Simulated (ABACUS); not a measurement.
**A series of single points on MgS**

System: MgS (2 atoms in the cell).
Method: Kohn-Sham DFT of a periodic cell, PBEsol, PseudoDojo NC SR 0.4.1 PBEsol standard, no spin polarisation (ABACUS 3.10.1).

The 7 runs differ only in the geometry, by an even scaling of the cell at fixed fractional positions. The structure derives from an entry of the Crystallography Open Database.

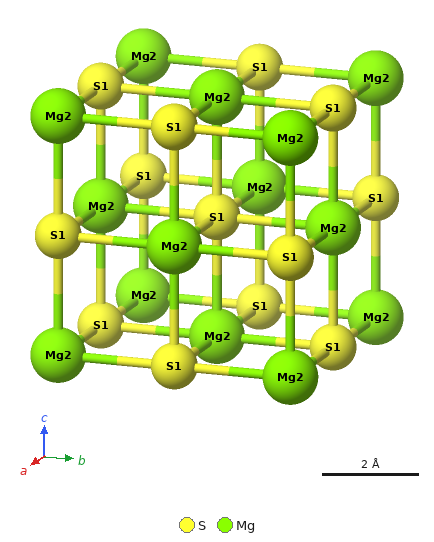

Figure 1. The structure of run 4 (ball-and-stick view of the cell 4 times as large as that of the calculation, set on its symmetry axes, seen slightly off an axis; atoms are numbered from 1 in the order of the input). An atom can appear more than once, as a periodic image.

## The input of run 4
```
INPUT_PARAMETERS
suffix              MgS
calculation         scf
basis_type          pw
pseudo_dir          ./
symmetry            1
dft_functional      pbesol
ecutwfc             84
pseudo_rcut         7
nspin               1
nbands              12
ks_solver           dav
smearing_method     fd
smearing_sigma      0.00367493
scf_thr             1e-08
scf_nmax            100
mixing_type         broyden
mixing_beta         0.7
cal_force           1
cal_stress          1
kpar                4
```

## File STRU of run 4
```
ATOMIC_SPECIES
S 32.0600 S.upf
Mg 24.3050 Mg.upf

LATTICE_CONSTANT
1.8897261246

LATTICE_VECTORS
0.0000000000 2.6016500000 2.6016500000
2.6016500000 0.0000000000 2.6016500000
2.6016500000 2.6016500000 0.0000000000

ATOMIC_POSITIONS
Direct

S
0.0
1
0.5000000000 0.5000000000 0.5000000000 1 1 1

Mg
0.0
1
0.0000000000 0.0000000000 0.0000000000 1 1 1
```

## File KPT of run 4
```
K_POINTS
0
Gamma
9 9 9 0 0 0
```

Command:
```bash
OMP_NUM_THREADS=1 mpirun -np 4 abacus > log
```

Lattice vectors (Å) and fractional positions of run 4:
```
   0.000000    2.601650    2.601650
   2.601650    0.000000    2.601650
   2.601650    2.601650    0.000000
S   0.500000  0.500000  0.500000
Mg  0.000000  0.000000  0.000000
```

Run 5 differs from it as follows:
```diff
-0.0000000000 2.6016500000 2.6016500000
-2.6016500000 0.0000000000 2.6016500000
-2.6016500000 2.6016500000 0.0000000000
+0.0000000000 2.6188799723 2.6188799723
+2.6188799723 0.0000000000 2.6188799723
+2.6188799723 2.6188799723 0.0000000000
```

## Results, with one run withheld

| run | volume per atom (Å³) | free energy per atom, from the lowest run given (meV) | pressure (GPa) | gap on the mesh (eV) |
| --- | --- | --- | --- | --- |
| 1 | 16.553 | 10.82 | 4.35 | 2.96 |
| 2 | 16.905 | 3.42 | 2.42 | 2.92 |
| 3 | 17.257 | 0.00 | 0.68 | 2.87 |
| 4 | 17.609 | 0.21 | −0.89 | 2.83 |
| 5 | 17.962 | ? | ? | ? |
| 6 | 18.314 | 10.16 | −3.58 | 2.75 |
| 7 | 18.666 | 19.28 | −4.73 | 2.71 |

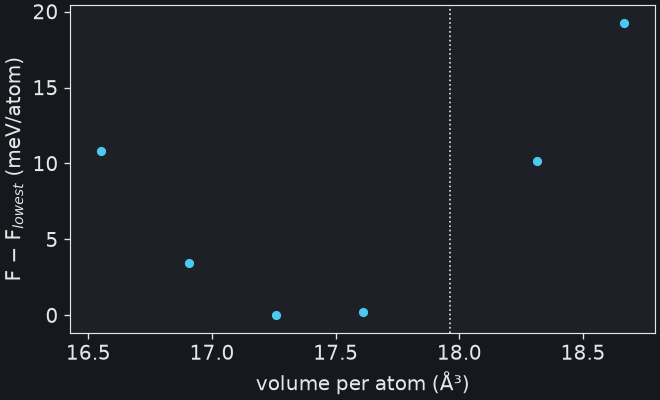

Figure 2. Free energy per atom of the runs given; the dotted line marks run 5.

What should run 5 give?

A cubic polynomial in V^(−2/3) (the Birch–Murnaghan form), fitted to the 6 runs given, misses them by at most 0.01 meV per atom. With x = V^(−2/3) − 0.14822 Å⁻², it reads F = −0.14891 − 555.4 x + 4.2969e+05 x² − 50521 x³ (meV per atom). At run 5 it gives 3.71 meV per atom, and the run itself gives 3.71. The slope of the fit gives a pressure −dF/dV of −2.28 GPa there, and the run prints −2.30 GPa. The fit has its minimum at 17.410 Å³ per atom, where V d²F/dV² gives 77.9 GPa: the bulk modulus at this level, since symmetry fixes the shape and the positions. The gap on the mesh goes, without turning, from 2.96 eV in run 1 to 2.71 eV in run 7; run 5 has 2.79 eV. These are gaps of this functional on this mesh, which can miss the band edges; they aren't the measured gap.

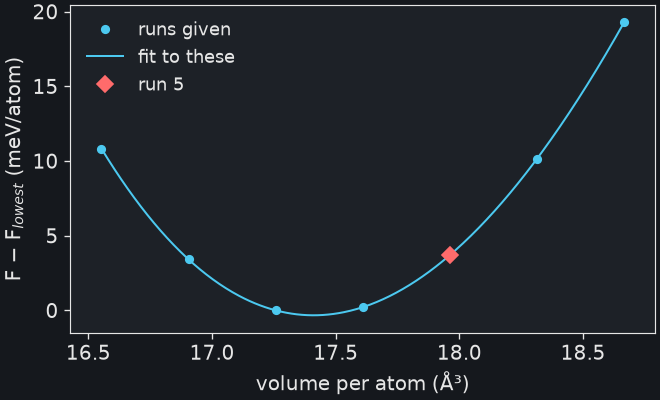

Figure 3. The fit and the withheld run.

## Some lines of the output (run 5)
```
[...]
                          Volume (Bohr^3) = 242.423
                             Volume (A^3) = 35.9233
 E_Fermi        0.5853867948         7.9645959435
 E_Fermi        0.5398385286         7.3448799885
 E_Fermi        0.5360765322         7.2936954020
 E_Fermi        0.5358975346         7.2912600145
 E_Fermi        0.5748803255         7.8216480946
 E_Fermi        0.5748481268         7.8212100085
 E_KS(sigma->0) -140.8621354625      -1916.5276747383
 E_Fermi        0.5748486329         7.8212168950
 final etot is -1916.5276747 eV
 EFERMI = 7.821216895 eV
 TOTAL-PRESSURE: -23.011527 KBAR
 !FINAL_ETOT_IS -1916.5276747383420570 eV
```

Timing: 7 timed runs behind this (PBEsol equation of state; inputs of 2 atoms) took 12 to 20 s of wall time each (median 16 s), on 4 MPI ranks of AMD EPYC 7R43 (Zen 3). The hosts were shared with other jobs.
